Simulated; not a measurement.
System: HfO₂ (space group Pca2_1).

Method: plane-wave DFT, no spin polarisation; energies at scaled volumes of the given cell, shape and fractions fixed, counted from the fit's minimum, third-order Birch-Murnaghan fit. All runs: no spin polarisation.

k mesh 5×6×5; occupations Fermi–Dirac; smearing width 0.05 eV; potentials built-in PAW; wave cutoff 420 eV; density cutoff 1680 eV.

What does the calculation give for the energy against volume, with one curve for each functional? The cases: RPBE; revPBE; PBE.

The fitted equilibrium volumes, smallest first, are PBE 11.374, revPBE 11.546, RPBE 11.612 Å³/atom. The fitted bulk moduli, smallest first, are RPBE 226.9, revPBE 230.4, PBE 240.6 GPa.

RPBE:
```
volume (Å³/atom)  energy (meV/atom)
           10.30                130
           10.52                 87
           10.74                 54
           10.96                 29
           11.17                 12
           11.39                  3
           11.61                  0
```

revPBE:
```
volume (Å³/atom)  energy (meV/atom)
           10.30                118
           10.52                 78
           10.74                 46
           10.96                 24
           11.17                  9
           11.39                  1
           11.61                  0
```

PBE:
```
volume (Å³/atom)  energy (meV/atom)
           10.30              90.77
           10.52              55.48
           10.74              29.67
           10.96              12.34
           11.17               2.71
           11.39               0.01
           11.61               3.64
```

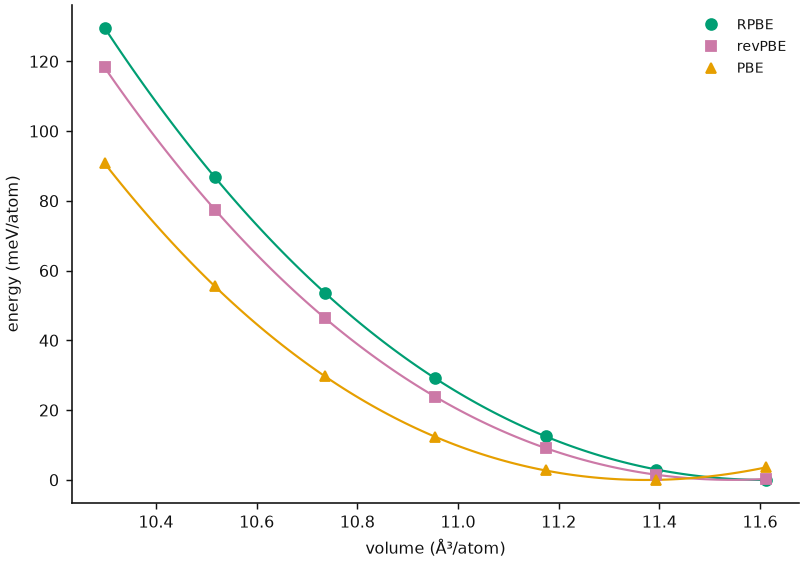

Limits of the calculation: the fit and the printed pressures may not fully agree, or the minimum may lie near the end of the range (RPBE); the functional was run on potentials made for another functional (RPBE, revPBE); the atomic fractions, and in a volume scan the shape, are frozen while scaling, which makes layered, chain and framework solids too stiff.

Wall times with 12 atoms in the input: PBE single point (7 runs), 20 to 28 s each; RPBE single point (7 runs), 21 to 32 s each; revPBE single point (7 runs), 20 to 31 s each; PBE equation of state, 2.5 min; RPBE equation of state, 2.7 min; revPBE equation of state, 3.1 min. They ran on 2 threads of Arm Neoverse V2. Each time covers all that its run computed. The hosts were shared with other jobs. The program was a development build.
